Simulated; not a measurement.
```
Al Cl
1.0
     5.91400    0.00000    0.00000
     0.00000   10.23400    0.00000
    -1.92533    0.00000    5.83875
Al Cl
4 12
Direct
  0.00000 0.16620 0.00000
  0.50000 0.66620 0.00000
  0.00000 0.83380 0.00000
  0.50000 0.33380 0.00000
  0.24820 0.17869 0.77520
  0.74820 0.67869 0.77520
  0.25180 0.67869 0.22480
  0.75180 0.17869 0.22480
  0.25180 0.32131 0.22480
  0.75180 0.82131 0.22480
  0.24820 0.82131 0.77520
  0.74820 0.32131 0.77520
  0.21470 0.00000 0.22630
  0.71470 0.50000 0.22630
  0.28530 0.50000 0.77370
  0.78530 0.00000 0.77370
```

Space group C2/m; the calculation finds a residual pressure of about 3 GPa at this fixed cell.

Method: DFT PBE, scalar-relativistic, plane waves, PAW.

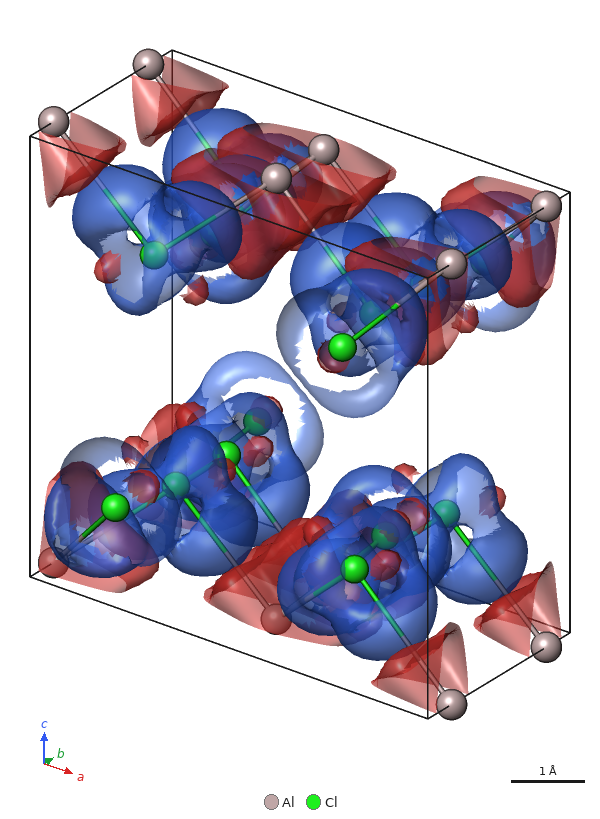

AlCl₃. Deformation density (self-consistent density less superposed neutral spherical atoms): blue surfaces at +0.03 and red ones at −0.03 e/Å³, in the conventional cell seen slightly off an axis (the regions close to the nuclei are left out). Cores are masked to 0.8 Å (Al) and 0.7 Å (Cl).

In a PAW calculation such maps are meaningful between the atoms, not at the nuclei.

Q: Read the map: where is density gained and where lost?

A: Al–Cl (2.31 Å): Δρ is +0.11 e/Å³ at the midpoint. Over the whole cell, outside the masked cores, the largest gain, 0.15 e/Å³, lies 0.9 Å from a chlorine nucleus and 1.4 Å from an aluminium one, and the largest loss lies at the edge of the masked core of Al. In all about 0.18 e an atom is rearranged against the free atoms. Bader charges: Al +2.41 and Cl −0.80 e.

Time and hardware: the run behind this (8 atoms in its input) took 81 s (wall time) on one thread of Arm Neoverse V1, with a peak memory of 0.54 GiB. Command: `dft run input.yaml --threads 1 --pin off --max-ram 3072MiB --backend cpu --events-out ev --progress --plain --runs-dir out`. The host was shared, so the time is rough. The program was a development build.
